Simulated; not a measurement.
GeSb$_{4}$Te$_{4}$

```
Ge Sb Te
1.0
     4.32998    0.00000    0.00000
    -2.16499    3.74988    0.00000
     0.00000    0.00000   17.64861
Ge Sb Te
1 4 4
Direct
  0.00000 0.00000 0.00000
  0.33333 0.66667 0.54410
  0.66667 0.33333 0.45590
  0.66667 0.33333 0.79077
  0.33333 0.66667 0.20923
  0.33333 0.66667 0.90452
  0.66667 0.33333 0.09548
  0.00000 0.00000 0.69397
  0.00000 0.00000 0.30603
```

Space group P-3m1; a cell that goes back to a database of computed crystals (as listed there, or changed since), not necessarily the ambient phase.

The calculation used DFT PBE, scalar-relativistic, plane waves, PAW.

### What will maps of the valence pseudo-density and electron localisation function show?

Ge–Te (3.01 Å): ρ at the midpoint is about 0.25 e/Å³; the ELF peaks at about 0.65 in the valence shell of Te, 1.3 Å from its nucleus, and is about 0.55 at the midpoint.
Sb–Te (3.03 Å): ρ at the midpoint is about 0.3 e/Å³; the ELF peaks at about 0.65 in the valence shell of Te, 1.3 Å from its nucleus, and is about 0.60 at the midpoint.

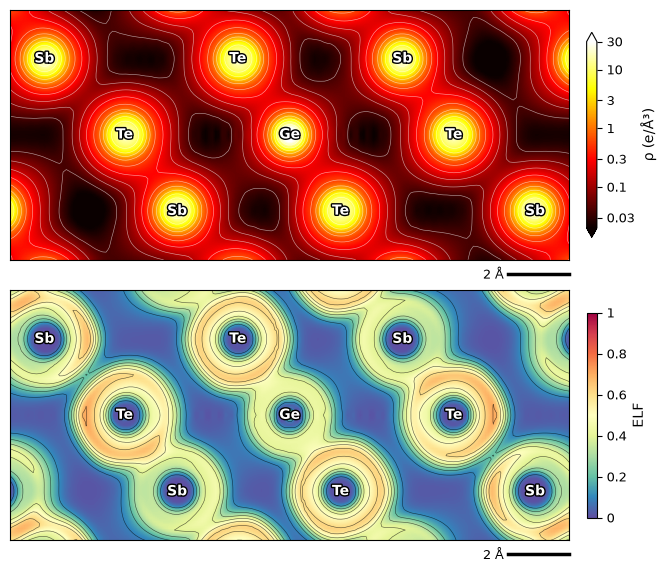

Computed valence pseudo-density and electron localisation function on the (110) plane of the conventional cell, in this order. 

The density is the valence pseudo-density of a PAW calculation; it isn't the true density close to the nuclei.

A run of the PBE single point behind this (9 atoms in its input) took 59 s on 2 threads of Intel Xeon at 2.5 GHz (Skylake/Cascade Lake), with a peak memory of 1 GiB. Command: `dft run input.yaml --threads 2 --pin off --max-ram 5120MiB --backend cpu --events-out ev --progress --plain --runs-dir out`. The host was shared with other jobs. The program was a development build.
